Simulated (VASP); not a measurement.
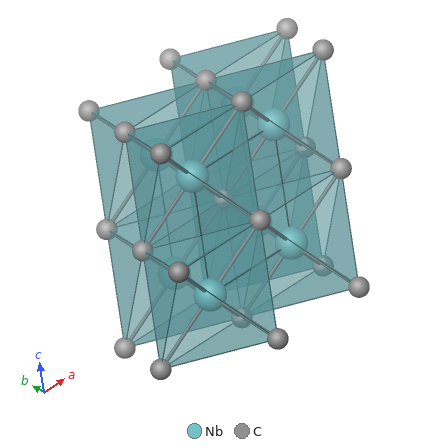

System: NbC, space group Fm-3m (No. 225). The picture shows the cell.

Structure:
```xyz
2
Lattice="0.0000 2.2411 2.2411 2.2411 0.0000 2.2411 2.2411 2.2411 0.0000" Properties=species:S:1:pos:R:3 pbc="T T T"
Nb    0.0000    0.0000    0.0000
C     2.2411    2.2411    2.2411
```

Computed with VASP 6.6.1: plane-wave DFT, no spin polarisation; elastic constants in Voigt order on the axes of the given cell. Level: PBE.

k mesh 10×10×10; occupations Gaussian; smearing width 0.1 eV; potentials VASP PAW PBE potentials, recommended; wave cutoff 520 eV.

What does the calculation give for the sound velocities against the direction of travel in the xz plane, from the elastic constants and the density?

Along x the longitudinal wave runs at 9.51 km/s and the transverse ones at 5.02 and 5.02 km/s, the same along y and z; along x + y they run at 8.78, 6.21 and 5.02 km/s (density 7.74 g/cm³). Over all directions E runs from 482 to 673 GPa, a ratio of 1.40. E is 673 GPa along x, y and z alike, and 482 GPa along the body diagonal x + y + z. The Hill averages are K = 302 GPa and G = 232 GPa; K/G = 1.30.

Stiffness matrix C (GPa), Voigt order:
```json
{"": "xx", "xx": "699.5", "yy": "102.8", "zz": "102.8", "yz": "0.0", "xz": "0.0", "xy": "0.0"}
{"": "yy", "xx": "102.8", "yy": "699.5", "zz": "102.8", "yz": "0.0", "xz": "0.0", "xy": "0.0"}
{"": "zz", "xx": "102.8", "yy": "102.8", "zz": "699.5", "yz": "0.0", "xz": "0.0", "xy": "0.0"}
{"": "yz", "xx": "0.0", "yy": "0.0", "zz": "0.0", "yz": "195.4", "xz": "0.0", "xy": "0.0"}
{"": "xz", "xx": "0.0", "yy": "0.0", "zz": "0.0", "yz": "0.0", "xz": "195.4", "xy": "0.0"}
{"": "xy", "xx": "0.0", "yy": "0.0", "zz": "0.0", "yz": "0.0", "xz": "0.0", "xy": "195.4"}
```

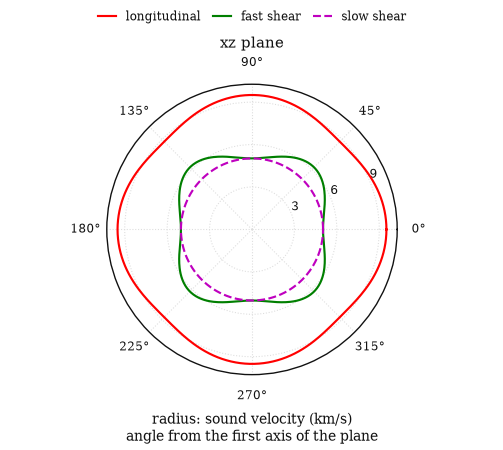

Time and hardware: the PBE single point behind this (2 atoms in its input) took 5.1 min (wall time) on one MPI rank of Intel Xeon Platinum 8488C (Sapphire Rapids). The command was `mpirun -np 1 vasp_std > vasp.out`. The host was shared, so the time is rough.
